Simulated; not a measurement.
# Run report: AlAs, geometry relaxation (part 1 of 3)

- system: AlAs (2 atoms in the cell)
- method: DFT, LDA, plane waves, PAW, no spin polarisation

The structure derives from an entry of the Crystallography Open Database. Some settings of this run were made unusual or wrong on purpose. Figures and captions count atoms from 1; the log counts them from 0 in places.

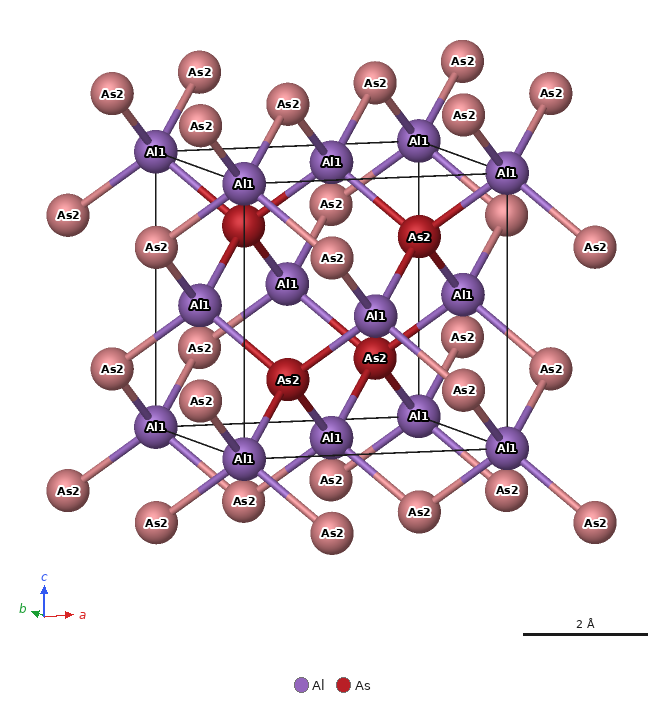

**Figure 1.** The input geometry (ball-and-stick view of the cell 4 times as large as that of the calculation, set on its symmetry axes, seen slightly off an axis; neighbours outside the cell are drawn fainter; atoms are numbered from 1 in the order of the input). Near neighbours in the crystal (not all of them lie inside the picture): Al has 4 As at 1.95 Å; As has 4 Al at 1.95 Å.

Outcome

```csv
quantity,value
outcome,converged
space group (tolerance 0.01 Å),F-43m (216)
electrons treated,18
free energy,−5287.4900 eV
Fermi energy,6.306 eV
gap on the k-point mesh,1.32 eV
pressure,0.00 GPa
final volume,44.59 Å³
largest force (length of the vector) at the end,under 0.001 eV/Å
final cell,"a = 3.980 Å, b = 3.980 Å, c = 3.980 Å, α = 60.00°, β = 60.00°, γ = 60.00°"
hardware,"1 thread of Intel Xeon (Sapphire Rapids), 192 GiB of memory available, shared host"
wall time,32 s
peak memory,0.32 GiB
```

What went wrong

This input holds a deliberate fault: a lattice far too small (`crystal.lattice`). The atoms are squeezed together and the pressure is enormous. The program still converged; that alone doesn't make its numbers results for the intended system.

Input file
```yaml
crystal:
  lattice:
    - [0.0, 2.25163558, 2.25163558]
    - [2.25163558, 0.0, 2.25163558]
    - [2.25163558, 2.25163558, 0.0]
  atoms:
    - { symbol: Al, position: [0.0, 0.0, 0.0] }
    - { symbol: As, position: [0.75, 0.75, 0.75] }
basis:
  ecutwfc: 420
kpoints:
  mp_grid: { grid: [8, 8, 8] }
hamiltonian:
  xc: lda
scf:
  occupations: { method: fixed }
  max_iter: 50
output:
  forces: true
  eigenvalues: true
  stress: true
relax:
  adjacent_minimum: "off"
  f_tol: 0.001
  max_steps: 60
  cell: { stress_tol: 0.01 }
```

Command:
```bash
dft run input.yaml --threads 1 --pin off --max-ram 3072MiB --backend cpu --events-out ev --progress --plain --runs-dir out
```

Output
```
The last accepted step is kept in [file] (removed where the run ends without a failure and the disk answers)
Engine: dft, x86_64-unknown-linux-gnu
Pseudopotentials: kind: paw
Pseudopotential: Al, paw, valence charge 3, recommended cutoff 420 eV (normal), Al.paw
Pseudopotential: As, paw, valence charge 15, recommended cutoff 420 eV (normal), As.paw
Functional definition: SPW92
  exchange = slater_x
  correlation = pw_c
Crystal: 2 atoms, lattice volume = 22.831 Å³
Basis set: ecut = 420 eV, 459 PW (Γ)
Bands: 13, of which v1, the nominal top of the filled ones, is band 9 counted from 1 (8 counted from 0)
Symmetry: 24 space group operations
Space group: F-43m (ITA 216), of the structure as read, at distance tolerance 2.8e-5 Å
k-points: 29 of 512 (time reversal used)
Non-local potential: Al, projectors of the file, l = 0: 2, l = 1: 2, l = 2: 1
Non-local potential: As, projectors of the file, l = 0: 2, l = 1: 2, l = 2: 3, l = 3: 1
PAW form: soft (Blöchl's): semilocal exchange-correlation on the pseudo side does not see the compensation charge
PAW frozen core: Al, regenerated for the run's functional, and the local potential with it (the file was generated under x = pbe(κ = 0.804, μ = 0.2195149727645171), c = pbe(β = 0.06672455060314922))
PAW frozen core: As, regenerated for the run's functional, and the local potential with it (the file was generated under x = pbe(κ = 0.804, μ = 0.2195149727645171), c = pbe(β = 0.06672455060314922))
PAW one-centre angular grid: Al, 110 points (default); XC on 64 Gauss nodes
PAW one-centre angular grid: As, 590 points (default); XC on 64 Gauss nodes
Initial density: superposition of atomic densities (neutral atoms: chi_scale 0, normalization atom), corrected by the library's trained network
Initial wavefunctions: pseudopotential atomic-orbital guess
Functional: x = slater, c = lda
SCF iter   1: F=—  HF=-5279.985795 eV  |F-HF|=—  |Δ(HF+E_count)|=         —  Δρ=1.28e-2  dr2=2.79e-2  ethr=1.77e-3  ⟨swp⟩=4.5  Hψ=1930  notcnv=0  defer=53
preconditioner: auto → none  [insulator: Δε(μ)=0.277 eV  Ē_g=14.018 eV  n_scr=8 (ndim 8)  ℏωp=22.0 eV  f_vac=0.000  ε∞_Penn≈3.5]
SCF iter   2: F=—  HF=-5279.973892 eV  |F-HF|=—  |Δ(HF+E_count)|=   1.19e-2  Δρ=4.37e-3  dr2=2.14e-3  ethr=1.55e-4  ⟨swp⟩=2.0  Hψ=674  notcnv=0  defer=55
SCF iter   3: F=—  HF=-5279.972817 eV  |F-HF|=—  |Δ(HF+E_count)|=   1.08e-3  Δρ=6.27e-4  dr2=3.03e-5  ethr=1.19e-5  ⟨swp⟩=2.0  Hψ=699  notcnv=0  defer=55
SCF iter   4: F=—  HF=-5279.972782 eV  |F-HF|=—  |Δ(HF+E_count)|=   3.50e-5  Δρ=2.89e-4  dr2=6.80e-6  ethr=1.68e-7  ⟨swp⟩=2.0  Hψ=638  notcnv=0  defer=40
iter 5 did not close the SCF: its close was put off for the readings that it lacked (scf_convergence_deferred on its scf_iter line)
SCF iter   5: F=-5279.972779 eV  HF=-5279.972779 eV  |F-HF|=5.59e-9  |Δ(HF+E_count)|=   2.72e-6  Δρ=1.93e-5  dr2=2.23e-8  ethr=3.78e-8  ⟨swp⟩=1.7  Hψ=457  notcnv=0  defer=36
SCF iter   6: F=-5279.972779 eV  HF=-5279.972779 eV  |F-HF|=1.46e-11  |Δ(HF+E_count)|=   1.50e-9  Δρ=1.64e-6  dr2=2.62e-10  ethr=1.24e-10  ⟨swp⟩=4.3  Hψ=1952  notcnv=0
SCF 1 converged in 6 iterations: F = -5279.972779 eV  dr2 = 2.62e-10
  greatest PAW one-centre occupation: 0.999 electrons in one spin orbital (limit 2), on the As atom at site 1 (counted from 0), in its partial waves of l = 2
relax step   1: F+E_penalty+E_count = -5279.97277947 eV  Δ(F+E_penalty+E_count) = +0.000e0 eV  max|allowed force component| = 1.180e-16 eV/Å  Δτ_max = 0.0000 Å  P = +191.975 GPa  Ω = 22.831 Å³  (6 SCF iters, dr2 threshold 1.00e-7 eV, accepted)
Crystal: 2 atoms, lattice volume = 26.335 Å³
Basis set: ecut = 420 eV, 531 PW (Γ)
Initial density: handed on by an earlier stage of this run
Initial wavefunctions: those handed on with the density
iter 1 solved again at ethr=2.51e-4 eV; its pass at ethr=3.10e-3 eV (dr2=4.52e-2 eV) is discarded
SCF iter   1: F=—  HF=-5283.282386 eV  |F-HF|=—  |Δ(HF+E_count)|=         —  Δρ=1.45e-2  dr2=4.51e-2  ethr=2.51e-4  ⟨swp⟩=1.0  Hψ=2559  notcnv=0  defer=28
preconditioner: auto → none  [insulator: Δε(μ)=0.513 eV  Ē_g=12.968 eV  n_scr=8 (ndim 8)  ℏωp=20.5 eV  f_vac=0.000  ε∞_Penn≈3.5]
SCF iter   2: F=—  HF=-5283.256989 eV  |F-HF|=—  |Δ(HF+E_count)|=   2.54e-2  Δρ=6.38e-3  dr2=6.51e-3  ethr=2.51e-4  ⟨swp⟩=2.5  Hψ=620  notcnv=0  defer=51
SCF iter   3: F=—  HF=-5283.252131 eV  |F-HF|=—  |Δ(HF+E_count)|=   4.86e-3  Δρ=9.64e-4  dr2=2.50e-4  ethr=3.62e-5  ⟨swp⟩=2.8  Hψ=720  notcnv=0  defer=51
SCF iter   4: F=—  HF=-5283.251740 eV  |F-HF|=—  |Δ(HF+E_count)|=   3.92e-4  Δρ=2.66e-4  dr2=1.14e-5  ethr=1.39e-6  ⟨swp⟩=2.0  Hψ=702  notcnv=0  defer=52
SCF iter   5: F=—  HF=-5283.251738 eV  |F-HF|=—  |Δ(HF+E_count)|=   1.36e-6  Δρ=3.85e-5  dr2=1.66e-7  ethr=1.11e-9  ⟨swp⟩=6.8  Hψ=2612  notcnv=0
SCF iter   6: F=-5283.251738 eV  HF=-5283.251738 eV  |F-HF|=7.79e-10  |Δ(HF+E_count)|=   6.35e-9  Δρ=4.68e-6  dr2=2.28e-9  ethr=9.24e-10  ⟨swp⟩=5.4  Hψ=1810  notcnv=0
SCF 2 converged in 6 iterations: F = -5283.251738 eV  dr2 = 2.28e-9
relax step   2: F+E_penalty+E_count = -5283.25173821 eV  Δ(F+E_penalty+E_count) = -3.279e0 eV  max|allowed force component| = 3.079e-17 eV/Å  Δτ_max = 0.0000 Å  P = +114.798 GPa  Ω = 26.335 Å³  energy of the carried Pulay correction = -1.893e-3 eV  (6 SCF iters, dr2 threshold 2.00e-7 eV, accepted)
Crystal: 2 atoms, lattice volume = 30.181 Å³
Basis set: ecut = 420 eV, 609 PW (Γ)
iter 1 solved again at ethr=2.31e-4 eV; its pass at ethr=3.10e-3 eV (dr2=4.15e-2 eV) is discarded
SCF iter   1: F=—  HF=-5285.375972 eV  |F-HF|=—  |Δ(HF+E_count)|=         —  Δρ=1.17e-2  dr2=4.14e-2  ethr=2.31e-4  ⟨swp⟩=1.0  Hψ=2680  notcnv=0  defer=35
preconditioner: auto → none  [insulator: Δε(μ)=0.279 eV  Ē_g=12.130 eV  n_scr=8 (ndim 8)  ℏωp=19.1 eV  f_vac=0.000  ε∞_Penn≈3.5]
SCF iter   2: F=—  HF=-5285.356006 eV  |F-HF|=—  |Δ(HF+E_count)|=   2.00e-2  Δρ=4.90e-3  dr2=5.11e-3  ethr=2.30e-4  ⟨swp⟩=2.3  Hψ=599  notcnv=0  defer=49
SCF iter   3: F=—  HF=-5285.352780 eV  |F-HF|=—  |Δ(HF+E_count)|=   3.23e-3  Δρ=8.82e-4  dr2=2.39e-4  ethr=2.84e-5  ⟨swp⟩=3.0  Hψ=765  notcnv=0  defer=52
SCF iter   4: F=—  HF=-5285.352465 eV  |F-HF|=—  |Δ(HF+E_count)|=   3.15e-4  Δρ=2.71e-4  dr2=1.41e-5  ethr=1.33e-6  ⟨swp⟩=2.0  Hψ=702  notcnv=0  defer=52
SCF iter   5: F=—  HF=-5285.352461 eV  |F-HF|=—  |Δ(HF+E_count)|=   4.48e-6  Δρ=2.60e-5  dr2=1.24e-7  ethr=1.11e-9  ⟨swp⟩=7.2  Hψ=2812  notcnv=0
SCF iter   6: F=-5285.352460 eV  HF=-5285.352460 eV  |F-HF|=1.88e-10  |Δ(HF+E_count)|=   8.93e-8  Δρ=4.43e-6  dr2=2.23e-9  ethr=6.89e-10  ⟨swp⟩=5.8  Hψ=1842  notcnv=0
SCF 3 converged in 6 iterations: F = -5285.352460 eV  dr2 = 2.23e-9
relax step   3: F+E_penalty+E_count = -5285.35246042 eV  Δ(F+E_penalty+E_count) = -2.101e0 eV  max|allowed force component| = 2.917e-17 eV/Å  Δτ_max = 0.0000 Å  P = +64.716 GPa  Ω = 30.181 Å³  energy of the carried Pulay correction = -3.684e-3 eV  (6 SCF iters, dr2 threshold 2.00e-7 eV, accepted)
Crystal: 2 atoms, lattice volume = 34.384 Å³
Basis set: ecut = 420 eV, 645 PW (Γ)
iter 1 solved again at ethr=2.08e-4 eV; its pass at ethr=3.10e-3 eV (dr2=3.75e-2 eV) is discarded
SCF iter   1: F=—  HF=-5286.601512 eV  |F-HF|=—  |Δ(HF+E_count)|=         —  Δρ=9.56e-3  dr2=3.74e-2  ethr=2.08e-4  ⟨swp⟩=1.0  Hψ=2656  notcnv=0  defer=33
preconditioner: auto → none  [insulator: Δε(μ)=0.652 eV  Ē_g=11.362 eV  n_scr=14 (ndim 8)  ℏωp=17.9 eV  f_vac=0.002  ε∞_Penn≈3.5]
SCF iter   2: F=—  HF=-5286.585016 eV  |F-HF|=—  |Δ(HF+E_count)|=   1.65e-2  Δρ=3.90e-3  dr2=4.23e-3  ethr=2.08e-4  ⟨swp⟩=3.0  Hψ=702  notcnv=0  defer=52
SCF iter   3: F=—  HF=-5286.582756 eV  |F-HF|=—  |Δ(HF+E_count)|=   2.26e-3  Δρ=8.37e-4  dr2=2.52e-4  ethr=2.35e-5  ⟨swp⟩=3.1  Hψ=747  notcnv=0  defer=52
SCF iter   4: F=—  HF=-5286.582564 eV  |F-HF|=—  |Δ(HF+E_count)|=   1.92e-4  Δρ=2.15e-4  dr2=1.08e-5  ethr=1.40e-6  ⟨swp⟩=2.0  Hψ=658  notcnv=0  defer=53
SCF iter   5: F=—  HF=-5286.582561 eV  |F-HF|=—  |Δ(HF+E_count)|=   3.51e-6  Δρ=2.69e-5  dr2=1.22e-7  ethr=1.11e-9  ⟨swp⟩=6.9  Hψ=2713  notcnv=0
SCF iter   6: F=-5286.582561 eV  HF=-5286.582561 eV  |F-HF|=2.76e-10  |Δ(HF+E_count)|=   1.35e-8  Δρ=5.35e-6  dr2=3.80e-9  ethr=6.76e-10  ⟨swp⟩=3.0  Hψ=1502  notcnv=0
SCF 4 converged in 6 iterations: F = -5286.582561 eV  dr2 = 3.80e-9
relax step   4: F+E_penalty+E_count = -5286.58256073 eV  Δ(F+E_penalty+E_count) = -1.230e0 eV  max|allowed force component| = 4.077e-17 eV/Å  Δτ_max = 0.0000 Å  P = +31.908 GPa  Ω = 34.384 Å³  energy of the carried Pulay correction = -5.373e-3 eV  (6 SCF iters, dr2 threshold 2.00e-7 eV, accepted)
Crystal: 2 atoms, lattice volume = 39.083 Å³
Basis set: ecut = 420 eV, 749 PW (Γ)
iter 1 solved again at ethr=1.93e-4 eV; its pass at ethr=3.10e-3 eV (dr2=3.48e-2 eV) is discarded
SCF iter   1: F=—  HF=-5287.175472 eV  |F-HF|=—  |Δ(HF+E_count)|=         —  Δρ=8.02e-3  dr2=3.48e-2  ethr=1.93e-4  ⟨swp⟩=1.0  Hψ=2625  notcnv=0  defer=41
preconditioner: auto → none  [insulator: Δε(μ)=0.959 eV  Ē_g=10.636 eV  n_scr=14 (ndim 8)  ℏωp=16.8 eV  f_vac=0.008  ε∞_Penn≈3.5]
SCF iter   2: F=—  HF=-5287.159679 eV  |F-HF|=—  |Δ(HF+E_count)|=   1.58e-2  Δρ=3.34e-3  dr2=3.93e-3  ethr=1.93e-4  ⟨swp⟩=2.1  Hψ=699  notcnv=0  defer=51
SCF iter   3: F=—  HF=-5287.157907 eV  |F-HF|=—  |Δ(HF+E_count)|=   1.77e-3  Δρ=8.97e-4  dr2=3.28e-4  ethr=2.18e-5  ⟨swp⟩=3.4  Hψ=719  notcnv=0  defer=52
SCF iter   4: F=—  HF=-5287.157734 eV  |F-HF|=—  |Δ(HF+E_count)|=   1.73e-4  Δρ=1.72e-4  dr2=8.51e-6  ethr=1.82e-6  ⟨swp⟩=2.0  Hψ=640  notcnv=0  defer=52
SCF iter   5: F=—  HF=-5287.157731 eV  |F-HF|=—  |Δ(HF+E_count)|=   3.53e-6  Δρ=1.22e-5  dr2=3.66e-8  ethr=1.11e-9  ⟨swp⟩=6.9  Hψ=2668  notcnv=0
SCF iter   6: F=-5287.157731 eV  HF=-5287.157731 eV  |F-HF|=3.92e-10  |Δ(HF+E_count)|=   1.23e-9  Δρ=2.05e-6  dr2=9.62e-10  ethr=2.03e-10  ⟨swp⟩=3.0  Hψ=1539  notcnv=0
SCF 5 converged in 6 iterations: F = -5287.157731 eV  dr2 = 9.62e-10
relax step   5: F+E_penalty+E_count = -5287.15773090 eV  Δ(F+E_penalty+E_count) = -5.752e-1 eV  max|allowed force component| = 3.441e-17 eV/Å  Δτ_max = 0.0000 Å  P = +9.096 GPa  Ω = 39.083 Å³  energy of the carried Pulay correction = -6.998e-3 eV  (6 SCF iters, dr2 threshold 2.00e-7 eV, accepted)
Crystal: 2 atoms, lattice volume = 41.902 Å³
Basis set: ecut = 420 eV, 869 PW (Γ)
iter 1 solved again at ethr=5.31e-5 eV; its pass at ethr=3.10e-3 eV (dr2=9.56e-3 eV) is discarded
SCF iter   1: F=—  HF=-5287.232093 eV  |F-HF|=—  |Δ(HF+E_count)|=         —  Δρ=3.87e-3  dr2=9.50e-3  ethr=5.31e-5  ⟨swp⟩=2.0  Hψ=2593  notcnv=0  defer=49
preconditioner: auto → none  [insulator: Δε(μ)=1.153 eV  Ē_g=10.279 eV  n_scr=14 (ndim 8)  ℏωp=16.2 eV  f_vac=0.005  ε∞_Penn≈3.5]
SCF iter   2: F=—  HF=-5287.226582 eV  |F-HF|=—  |Δ(HF+E_count)|=   5.51e-3  Δρ=1.70e-3  dr2=1.13e-3  ethr=5.28e-5  ⟨swp⟩=2.0  Hψ=702  notcnv=0  defer=52
SCF iter   3: F=—  HF=-5287.226107 eV  |F-HF|=—  |Δ(HF+E_count)|=   4.74e-4  Δρ=5.49e-4  dr2=1.22e-4  ethr=6.30e-6  ⟨swp⟩=2.8  Hψ=543  notcnv=0  defer=52
SCF iter   4: F=—  HF=-5287.226052 eV  |F-HF|=—  |Δ(HF+E_count)|=   5.49e-5  Δρ=8.25e-5  dr2=2.20e-6  ethr=6.79e-7  ⟨swp⟩=2.4  Hψ=650  notcnv=0  defer=51
SCF iter   5: F=-5287.226052 eV  HF=-5287.226052 eV  |F-HF|=6.04e-10  |Δ(HF+E_count)|=   7.69e-7  Δρ=8.67e-6  dr2=1.99e-8  ethr=1.11e-9  ⟨swp⟩=7.6  Hψ=2190  notcnv=0
SCF 6 converged in 5 iterations: F = -5287.226052 eV  dr2 = 1.99e-8
relax step   6: F+E_penalty+E_count = -5287.22605152 eV  Δ(F+E_penalty+E_count) = -6.832e-2 eV  max|allowed force component| = 3.224e-17 eV/Å  Δτ_max = 0.0000 Å  P = -0.915 GPa  Ω = 41.902 Å³  energy of the carried Pulay correction = -7.864e-3 eV  (5 SCF iters, dr2 threshold 2.00e-7 eV, accepted)
Crystal: 2 atoms, lattice volume = 41.619 Å³
iter 1 solved again at ethr=5.03e-7 eV; its pass at ethr=3.10e-3 eV (dr2=9.06e-5 eV) is discarded
```
